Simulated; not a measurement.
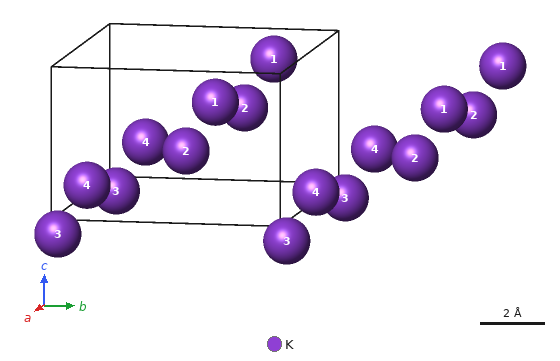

This is a symmetric starting cell of K (made from another compound by putting K in place of Cs). Style: ball-and-stick. Shown: the cell of the calculation, repeated 2 × 2 × 1 with one cell outlined, slightly off an axis.

These are results of an electronic-structure code, DFT PBE, scalar-relativistic, plane waves, PAW, not measurements. Set-up: plane-wave cutoff 420 eV; k-point mesh 6 × 6 × 8; occupations gaussian; smearing width 0.1 eV; no spin polarisation.

Now this is done to it. The cell is strained by +2.4 % along c, −2.1 % along a, −5.0 % along b (volume −4.7 %) and atoms are displaced by 0.09 Å relative to the cell: K2 0.09 Å roughly along −c. No relaxation follows. The starting cell wasn't computed here and needn't be at equilibrium, so the pressure needn't be due to the change alone.

**What does the calculation give for the changed structure?**

The pressure is −0.2 GPa (not all of it need come from the change, since the unchanged cell can be under pressure at this level too). The principal stresses (compression positive) are −0.4 GPa along c and −0.1 GPa across it. The largest forces, 0.04 eV/Å, act on K1, K2, K3 and K4. Among the bonded contacts that change: K–K 4.716 → 4.477 Å. The space group stays Pnma (No. 62).

Drawn alike, the variant:

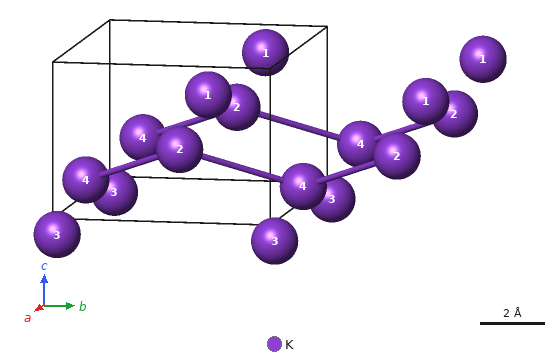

The PBE single point behind this (4 atoms in its input) took 25 s of wall time on one thread (processor not recorded). Launch command: `dft run input.yaml --threads 1 --pin off --max-ram 1331MiB --backend cpu --events-out ev --progress --plain --runs-dir out`. The program was a development build.
